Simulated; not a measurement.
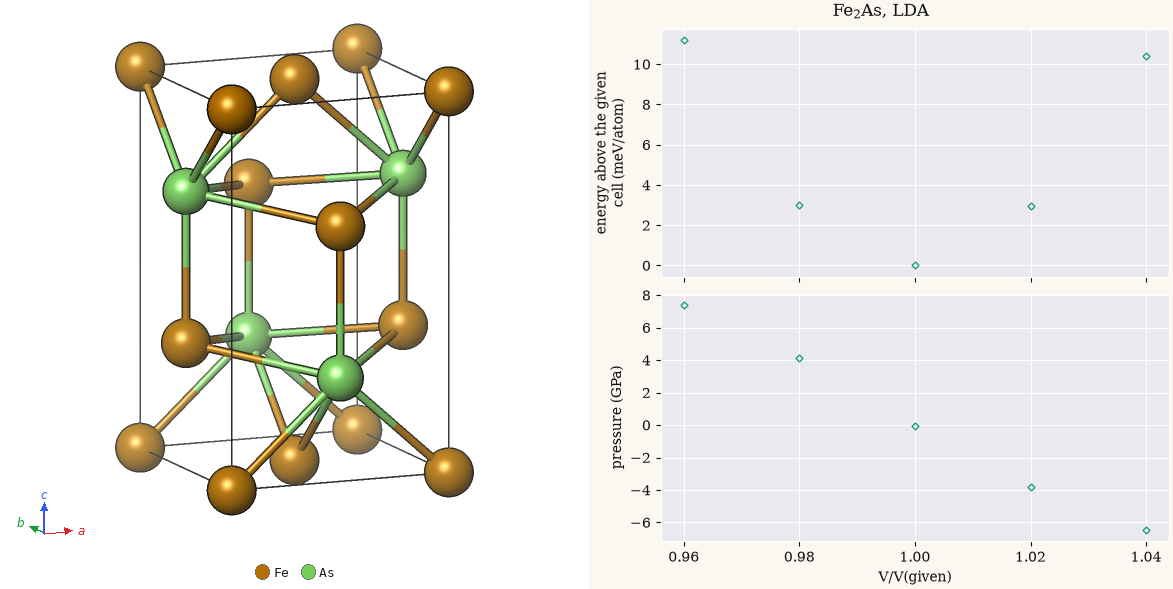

The figure shows the energy above the given cell and pressure against V/V(given) for Fe₂As, space group P4/nmm (No. 129). The conventional cell is drawn beside the plot.

Cell as given: a = 3.497 Å, b = 3.497 Å, c = 5.765 Å, α = 90.00°, β = 90.00°, γ = 90.00°; 6 atoms.

Calculation: plane-wave density functional theory, PAW datasets, Gaussian smearing 0.05 eV: equation of state, the given zero-pressure cell scaled in volume with shape and atoms relaxed. Level: LDA, collinear spin. The state reached is ferromagnetic.

| setting | value |
| --- | --- |
| exact exchange fraction | 0 |
| fraction rule | fixed |
| exchange screening | 0 1/Å |
| wave cutoff | 420 eV |
| k mesh | 6×6×4 |

V(given) is 11.75 Å³/atom.

Question: Where is the energy above the given cell lowest, and are there other minima?

Answer: The lowest computed point is at V/V(given) 1.00 (0.00 meV/atom), and no other minimum shows.

Question: How does the pressure vary with V/V(given)?

Answer: It falls from 7.40 GPa at V/V(given) 0.96 to −6.47 GPa at 1.04, and changes sign near 1.00.

The computed values:

```tsv
V/V(given)	energy above the given cell (meV/atom)	pressure (GPa)
0.96	11.19	7.40
0.98	3.01	4.11
1.00	0.00	-0.06
1.02	2.94	-3.80
1.04	10.43	-6.47
```

Time and hardware: 5 of the runs behind this (LDA fixed-volume relaxation; inputs of 6 atoms) took 24 to 67 s of wall time each (median 35 s), on 4 threads of Arm Neoverse V2. Launch command: `dft run input.yaml --threads 4 --pin off --max-ram 8192MiB --backend cpu --events-out ev --progress --plain --runs-dir out`. The hosts were shared with other jobs. The program was a development build.
